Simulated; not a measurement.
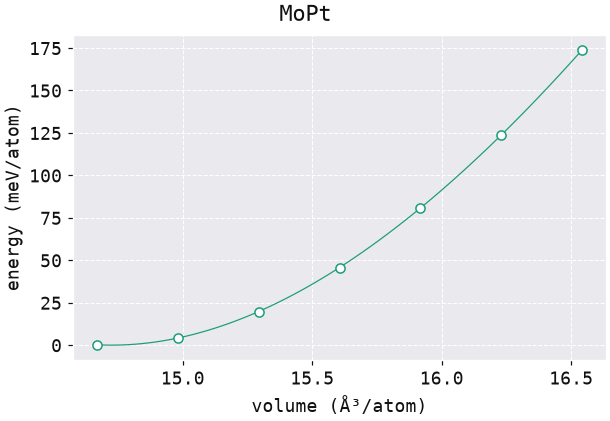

Plotted: energy against volume for MoPt, space group P-6m2 (No. 187).

Structure:
```yaml
crystal:
  lattice:
    - [2.82147, 0.00000, 0.00000]
    - [-1.41074, 2.44347, 0.00000]
    - [0.00000, 0.00000, 4.52709]
  atoms:
    - { symbol: Pt, position: [0.33333, 0.66667, 0.50000] }
    - { symbol: Mo, position: [0.66667, 0.33333, 0.00000] }
```

Method: plane-wave DFT, no spin polarisation; energies at scaled volumes of the given cell, shape and fractions fixed, counted from the fit's minimum, third-order Birch-Murnaghan fit. Level: LDA.

- k mesh: 11×11×6
- occupations: Fermi–Dirac
- smearing width: 0.05 eV
- potentials: built-in PAW
- wave cutoff: 420 eV
- density cutoff: 1680 eV

This calculation gives: equilibrium volume 14.72 Å³/atom and bulk modulus 312 GPa.

Now the level changes from LDA to r2SCAN. The second calculation uses wave cutoff 500.0 eV. How do these quantities change?

The equilibrium volume rises from 14.72 to 15.23 Å³/atom (+3.5 %) and the bulk modulus falls from 312 to 285 GPa (−8.7 %).

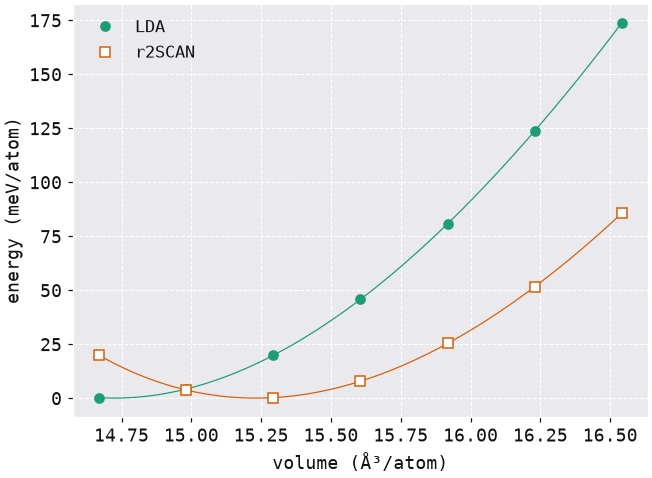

The two results together.

For LDA, limits of the calculation: the fit and the printed pressures may not fully agree, or the minimum may lie near the end of the range; spin-orbit coupling left out, heavy elements; the atomic fractions, and in a volume scan the shape, are frozen while scaling, which makes layered, chain and framework solids too stiff.

For r2SCAN, limits of the calculation: spin-orbit coupling left out, heavy elements; the atomic fractions, and in a volume scan the shape, are frozen while scaling, which makes layered, chain and framework solids too stiff.

V0 and the bulk modulus come from third-order Birch–Murnaghan fits.

Wall times with 2 atoms in the input: LDA single point (7 runs), 1.9 to 3 s each; r2SCAN single point (7 runs), 4.7 to 7.1 s each; LDA equation of state, 16 s; r2SCAN equation of state, 40 s. They ran on 2 threads of Arm Neoverse V1 or Intel Xeon at 2.7 GHz. The times give a sense of scale, and aren't a controlled comparison. The hosts were shared with other jobs. The program was a development build.
